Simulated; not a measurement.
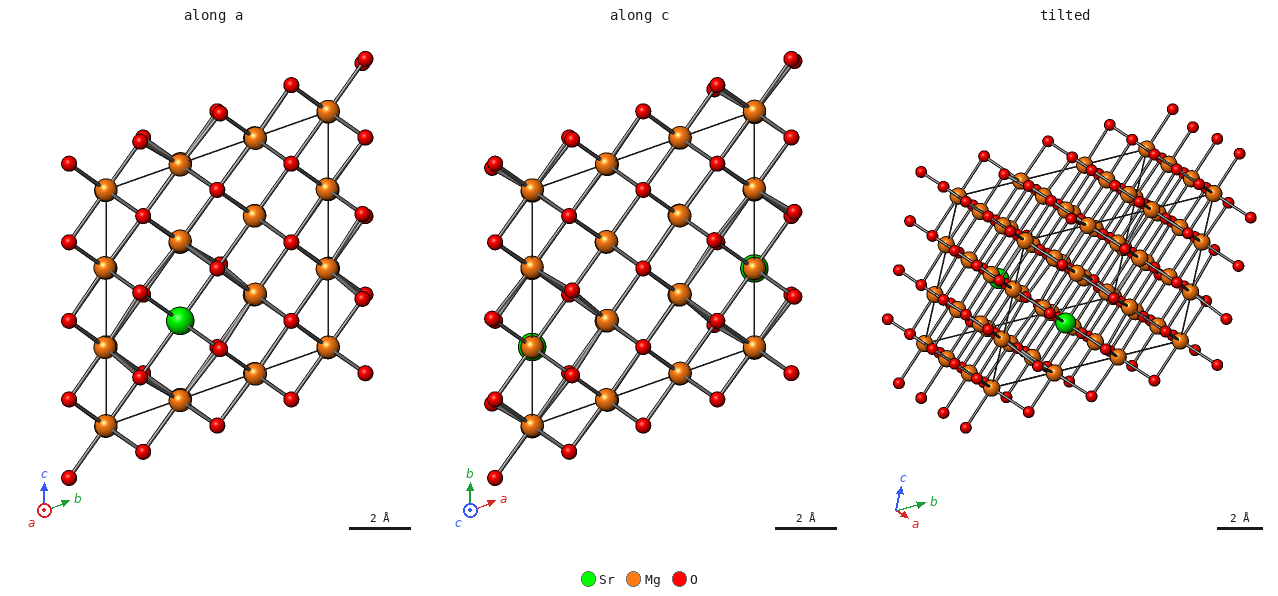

The crystal in a ball-and-stick representation, seen along the a axis, along the c axis and slightly off an axis. The edges of the simulation cell are marked. Some neighbours outside the box are added.

Treated as bonds: Mg–O up to 2.64 Å, O–Sr up to 3.39 Å (cut-off distances).

The composition is SrMg26O27.

To which atoms is each Mg bonded?

Each Mg has six O in a distorted octahedral arrangement at about 2.0 to 2.2 Å.

Which atoms are bonded to Sr?

Six O in an octahedral arrangement at about 2.3 Å.

Does the bonding give isolated units, chains, sheets or a framework?

The bonds build a three-dimensional framework.

The structure was taken from a structure listed in the Materials Project, repeated into a supercell with a point defect put in. The atoms were relaxed in a fixed cell with DFT PBE, scalar-relativistic, plane waves, PAW.

The PBE relaxation behind this (54 atoms in its input) took 29 s (wall time) on 8 threads of Arm Neoverse V2, with a peak memory of 2 GiB. The host was shared with other jobs. The program was a development build.
